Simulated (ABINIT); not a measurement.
**Positron calculation, with input and output: CaSi2 (part 1 of 2)**

CaSi2 (3 atoms in the cell), computed with Kohn-Sham DFT of a periodic cell, PBE, JTH PAW PBE v2.0, no spin polarisation (ABINIT 10.8.3).

The structure derives from an entry of the Crystallography Open Database.

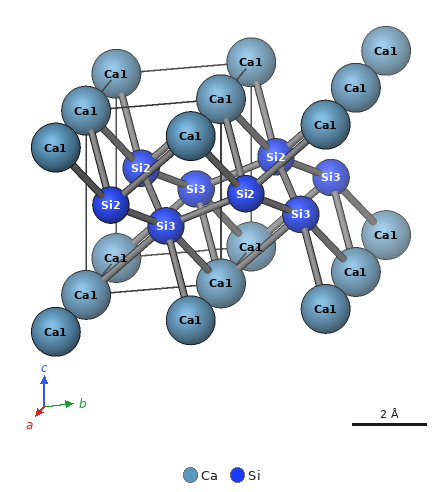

Fig. 1: The input geometry (ball-and-stick view of the cell of the calculation, repeated 2 × 2 × 1, seen slightly off an axis; atoms are numbered from 1 in the order of the input).

**Key numbers**

- outcome: converged
- space group (tolerance 0.01 Å): P-3m1 (164)
- electrons treated: 18
- free energy: −1225.9353 eV
- positron lifetime (one of the program's estimates): 223.6 ps
- Fermi energy of the self-consistent step: 6.179 eV
- gap on the k-point mesh: none (metallic)
- pressure: −1.57 GPa
- largest force (length of the vector): 0.840 eV/Å
- hardware: 1 thread of Arm Neoverse V1, 24 GiB of memory available, shared host
- wall time: 17 s
- peak memory: 0.09 GiB

**Remarks**

Points of doubt noted for this run: cutoff too low for stress; PAW basis incomplete for positron.

**The input**
```
# Datasets
ndtset 2

# Pseudopotentials
pp_dirpath "./"
pseudos "Ca.GGA_PBE-JTH.xml, Si.GGA_PBE-JTH.xml"

# Structure
acell 3*1.0
rprim
     7.2754455798     0.0000000000     0.0000000000
    -3.6377227899     6.3007206960     0.0000000000
     0.0000000000     0.0000000000     9.8265758481
ntypat 2
znucl 20 14
natom 3
typat 1 2 2
xred
            0.0            0.0            0.0
            2/3            1/3   0.6000000000
            1/3            2/3   0.4000000000

# Plane-wave basis
ecut 14.0
pawecutdg 28.0

# Exchange and correlation
ixc 11

# SCF cycle
nstep 80

# Output
iomode 3
prteig 0
prtebands 0
prtwf 0

# Dataset 1: electrons
kptopt1 1
ngkpt1 6 6 4
nshiftk1 1
shiftk1 0.0 0.0 0.0
nband1 13
occopt1 3
tsmear1 0.00183747
tolvrs1 1.0e-10
prtden1 1

# Dataset 2: positron in the electrons' density
positron2 1
ixcpositron2 3
getden2 1
kptopt2 0
nkpt2 1
kpt2 0.0 0.0 0.0
nband2 1
occopt2 2
occ2 1.0
posocc2 1.0
toldfe2 1.0e-9
optforces2 0
optstress2 0
prtden2 0
```

Run as:
```bash
abinit run.abi > log 2>&1
```

**Log**
```
.Version 10.8.3 of ABINIT
 DATASET    1 : space group P-3 m 1 (#164); Bravais hP (primitive hexag.)
================================================================================
 Values of the parameters that define the memory need for DATASET  1.
     intxc =       0    ionmov =       0      iscf =      17    lmnmax =      18
     lnmax =       6     mgfft =      36  mpssoang =       3    mqgrid =    3001
     natom =       3  nloc_mem =       2    nspden =       1   nspinor =       1
    nsppol =       1      nsym =      12    n1xccc =       1    ntypat =       2
    occopt =       3   xclevel =       2
       mpw =        1146          nfft =       26244          nkpt =          24
 PAW method is used; the additional fine FFT grid is defined by:
   mgfftf=        48    nfftf =     62208
================================================================================
================================================================================

 DATASET    2 : space group P-3 m 1 (#164); Bravais hP (primitive hexag.)
================================================================================
 Values of the parameters that define the memory need for DATASET  2.
     intxc =       0    ionmov =       0      iscf =      17    lmnmax =      18
     lnmax =       6     mgfft =      36  mpssoang =       3    mqgrid =    3001
     natom =       3  nloc_mem =       2    nspden =       1   nspinor =       1
    nsppol =       1      nsym =      12    n1xccc =       1    ntypat =       2
    occopt =       2   xclevel =       2
       mpw =         567          nfft =       26244          nkpt =           1
 PAW method is used; the additional fine FFT grid is defined by:
   mgfftf=        48    nfftf =     62208
================================================================================
================================================================================

--------------------------------------------------------------------------------
------------- Echo of variables that govern the present computation ------------
--------------------------------------------------------------------------------
 -outvars: echo values of preprocessed input variables --------
            acell      1.0000000000E+00  1.0000000000E+00  1.0000000000E+00 Bohr
              amu      4.00780000E+01  2.80855000E+01
             ecut      1.40000000E+01 Hartree
           getden1          0
           getden2          1
              ixc          11
      ixcpositron1          1
      ixcpositron2          3
           jdtset        1    2
           kptopt1          1
           kptopt2          0
         kptrlatt        6    0    0      0    6    0      0    0    4
          kptrlen1     3.93063034E+01
          kptrlen2     3.00000000E+01
            natom           3
            nband1         13
            nband2          1
           ndtset           2
            ngfft          27      27      36
          ngfftdg          36      36      48
             nkpt1         24
             nkpt2          1
            nstep          80
             nsym          12
           ntypat           2
           occopt1          3
           occopt2          2
        optforces1          2
        optforces2          0
        optstress1          1
        optstress2          0
        pawecutdg      2.80000000E+01 Hartree
         positron1          0
         positron2          1
           prtden1          1
           prtden2          0
        prtebands           0
           prteig           0
            prtwf           0
            rprim      7.2754455798E+00  0.0000000000E+00  0.0000000000E+00
                      -3.6377227899E+00  6.3007206960E+00  0.0000000000E+00
                       0.0000000000E+00  0.0000000000E+00  9.8265758481E+00
           shiftk1     0.00000000E+00  0.00000000E+00  0.00000000E+00
           shiftk2     5.00000000E-01  5.00000000E-01  5.00000000E-01
          spgroup         164
           toldfe1     0.00000000E+00 Hartree
           toldfe2     1.00000000E-09 Hartree
           tolvrs1     1.00000000E-10
           tolvrs2     0.00000000E+00
           tsmear1     1.83747000E-03 Hartree
           tsmear2     1.00000000E-02 Hartree
            typat      1  2  2
           useylm           1
           xangst      0.0000000000E+00  0.0000000000E+00  0.0000000000E+00
                       1.9249999987E+00  1.1113992674E+00  3.1199999979E+00
                      -4.9955353492E-17  2.2227985349E+00  2.0799999986E+00
            xcart      0.0000000000E+00  0.0000000000E+00  0.0000000000E+00
                       3.6377227899E+00  2.1002402320E+00  5.8959455089E+00
                      -9.4401936623E-17  4.2004804640E+00  3.9306303392E+00
             xred      0.0000000000E+00  0.0000000000E+00  0.0000000000E+00
                       6.6666666667E-01  3.3333333333E-01  6.0000000000E-01
                       3.3333333333E-01  6.6666666667E-01  4.0000000000E-01
            znucl       20.00000   14.00000

================================================================================

 chkinp: Checking input parameters for consistency, jdtset=   1.

 chkinp: Checking input parameters for consistency, jdtset=   2.

================================================================================
== DATASET  1 ==================================================================

--- !DatasetInfo
iteration_state: {dtset: 1, }
dimensions: {natom: 3, nkpt: 24, mband: 13, nsppol: 1, nspinor: 1, nspden: 1, mpw: 1146, }
cutoff_energies: {ecut:  14.0, pawecutdg:  28.0, }
electrons: {nelect:   1.80000000E+01, charge:   0.00000000E+00, occopt:   3.00000000E+00, tsmear:   1.83747000E-03, }
meta: {optdriver: 0, ionmov: 0, optcell: 0, iscf: 17, paral_kgb: 0, }
...

 Exchange-correlation functional for the present dataset will be:
  GGA: Perdew-Burke-Ernzerhof functional - ixc=11
  J.P.Perdew, K.Burke, M.Ernzerhof, PRL 77, 3865 (1996)

 Real(R)+Recip(G) space primitive vectors, cartesian coordinates (Bohr,Bohr^-1):
 R(1)=  7.2754456  0.0000000  0.0000000  G(1)=  0.1374486  0.0793560  0.0000000
 R(2)= -3.6377228  6.3007207  0.0000000  G(2)=  0.0000000  0.1587120  0.0000000
 R(3)=  0.0000000  0.0000000  9.8265758  G(3)=  0.0000000  0.0000000  0.1017648
 Unit cell volume ucvol=  4.5045565E+02 bohr^3
 Angles (23,13,12)=  9.00000000E+01  9.00000000E+01  1.20000000E+02 degrees

 Coarse grid specifications (used for wave-functions):

 getcut: wavevector=  0.0000  0.0000  0.0000  ngfft=  27  27  36
         ecut(hartree)=     14.000   => boxcut(ratio)=   2.12379

 Fine grid specifications (used for densities):

 getcut: wavevector=  0.0000  0.0000  0.0000  ngfft=  36  36  48
         ecut(hartree)=     28.000   => boxcut(ratio)=   2.05067

--- Pseudopotential description ------------------------------------------------
- pspini: atom type   1  psp file is ./Ca.GGA_PBE-JTH.xml
 Pseudopotential format is: paw10
 basis_size (lnmax)=  6 (lmn_size= 18), orbitals=   0   0   1   1   2   2
 Spheres core radius: rc_sph= 1.91415326
 Shapefunction is SIN type: shapef(r)=[sin(pi*r/rshp)/(pi*r/rshp)]**2
 Radius for shape functions =  1.70813664
 Compensation charge density is not taken into account in XC energy/potential

- pspini: atom type   2  psp file is ./Si.GGA_PBE-JTH.xml
 Pseudopotential format is: paw10
 basis_size (lnmax)=  4 (lmn_size=  8), orbitals=   0   0   1   1
 Spheres core radius: rc_sph= 1.90944987
 Shapefunction is BESSEL type: shapef(r,l)=aa(1,l)*jl(q(1,l)*r)+aa(2,l)*jl(q(2,l)*r)
 Radius for shape functions =  1.60149249
 Compensation charge density is not taken into account in XC energy/potential

   4.62407592E+02                                ecore*ucvol(ha*bohr**3)
--------------------------------------------------------------------------------

================================================================================

--- !BeginCycle
iteration_state: {dtset: 1, }
solver: {iscf: 17, nstep: 80, nline: 4, wfoptalg: 10, }
tolerances: {tolvrs: 1.00E-10, }
...

     iter   Etot(hartree)      deltaE(h)  residm     nres2
 ETOT  1  -44.959092981195    -4.496E+01 1.834E-01 1.523E+00
 ETOT  2  -45.052852003645    -9.376E-02 4.656E-02 3.973E-01
 ETOT  3  -45.052253735409     5.983E-04 2.228E-02 9.832E-02
 ETOT  4  -45.052211599768     4.214E-05 1.548E-03 4.151E-03
 ETOT  5  -45.052269716073    -5.812E-05 7.421E-04 4.643E-04
 ETOT  6  -45.052285590049    -1.587E-05 7.766E-04 3.541E-05
 ETOT  7  -45.052289641101    -4.051E-06 3.440E-04 8.030E-06
 ETOT  8  -45.052290831230    -1.190E-06 4.269E-04 1.421E-06
 ETOT  9  -45.052291172698    -3.415E-07 1.993E-04 8.831E-08
 ETOT 10  -45.052291287503    -1.148E-07 2.446E-04 8.813E-08
 ETOT 11  -45.052291323750    -3.625E-08 1.062E-04 1.798E-09
 ETOT 12  -45.052291336033    -1.228E-08 1.217E-04 4.737E-09
 ETOT 13  -45.052291340109    -4.076E-09 5.071E-05 2.721E-10
 ETOT 14  -45.052291341495    -1.386E-09 5.613E-05 2.792E-10
 ETOT 15  -45.052291341977    -4.823E-10 3.566E-05 3.009E-11

 At SCF step   15       nres2   =  3.01E-11 < tolvrs=  1.00E-10 =>converged.

 Cartesian components of stress tensor (hartree/bohr^3)
  sigma(1 1)=  7.75440174E-06  sigma(3 2)=  0.00000000E+00
  sigma(2 2)=  7.75440171E-06  sigma(3 1)=  0.00000000E+00
  sigma(3 3)=  1.44674586E-04  sigma(2 1)=  0.00000000E+00

--- !ResultsGS
iteration_state: {dtset: 1, }
comment   : Summary of ground state results
lattice_vectors:
- [  7.2754456,   0.0000000,   0.0000000, ]
- [ -3.6377228,   6.3007207,   0.0000000, ]
- [  0.0000000,   0.0000000,   9.8265758, ]
lattice_lengths: [   7.27545,    7.27545,    9.82658, ]
lattice_angles: [ 90.000,  90.000, 120.000, ] # degrees, (23, 13, 12)
lattice_volume:   4.5045565E+02
convergence: {deltae: -4.823E-10, res2:  3.009E-11, residm:  3.566E-05, diffor: null, }
etotal    :  -4.50522913E+01
entropy   :   0.00000000E+00
fermie    :   2.27061602E-01
cartesian_stress_tensor: # hartree/bohr^3
- [  7.75440174E-06,   0.00000000E+00,   0.00000000E+00, ]
- [  0.00000000E+00,   7.75440171E-06,   0.00000000E+00, ]
- [  0.00000000E+00,   0.00000000E+00,   1.44674586E-04, ]
pressure_GPa:  -1.5709E+00
xred      :
- [  0.0000E+00,   0.0000E+00,   0.0000E+00, Ca]
- [  6.6667E-01,   3.3333E-01,   6.0000E-01, Si]
- [  3.3333E-01,   6.6667E-01,   4.0000E-01, Si]
cartesian_forces: # hartree/bohr
- [  6.16833978E-30,   3.20516337E-29,  -0.00000000E+00, ]
- [  6.16833978E-30,  -1.06838779E-29,  -1.63289236E-02, ]
- [ -1.23366796E-29,  -2.13677558E-29,   1.63289236E-02, ]
force_length_stats: {min:   3.26397861E-29, max:   1.63289236E-02, mean:   1.08859491E-02, }
...

 Integrated electronic density in atomic spheres:
 ------------------------------------------------
 Atom  Sphere_radius  Integrated_density
    1        1.91415          7.43762195
    2        1.90945          1.48995163
    3        1.90945          1.48995163

================================================================================

 ----iterations are completed or convergence reached----

 Mean square residual over all n,k,spin=   41.762E-08; max=  35.663E-06
 reduced coordinates (array xred) for    3 atoms
       0.000000000000      0.000000000000      0.000000000000
       0.666666666667      0.333333333333      0.600000000000
       0.333333333333      0.666666666667      0.400000000000
 rms dE/dt=  7.5640E-02; max dE/dt=  1.6046E-01; dE/dt below (all hartree)
    1       0.000000000000      0.000000000000      0.000000000000
    2       0.000000000000      0.000000000000      0.160457406376
    3       0.000000000000      0.000000000000     -0.160457406376

 cartesian coordinates (angstrom) at end:
    1      0.00000000000000     0.00000000000000     0.00000000000000
    2      1.92499999869162     1.11139926744204     3.11999999789796
    3     -0.00000000000000     2.22279853488409     2.07999999859864

 cartesian forces (hartree/bohr) at end:
    1      0.00000000000000     0.00000000000000    -0.00000000000000
    2      0.00000000000000    -0.00000000000000    -0.01632892361050
    3     -0.00000000000000    -0.00000000000000     0.01632892361050
 frms,max,avg= 7.6975284E-03 1.6328924E-02   0.000E+00  0.000E+00  0.000E+00 h/b
```
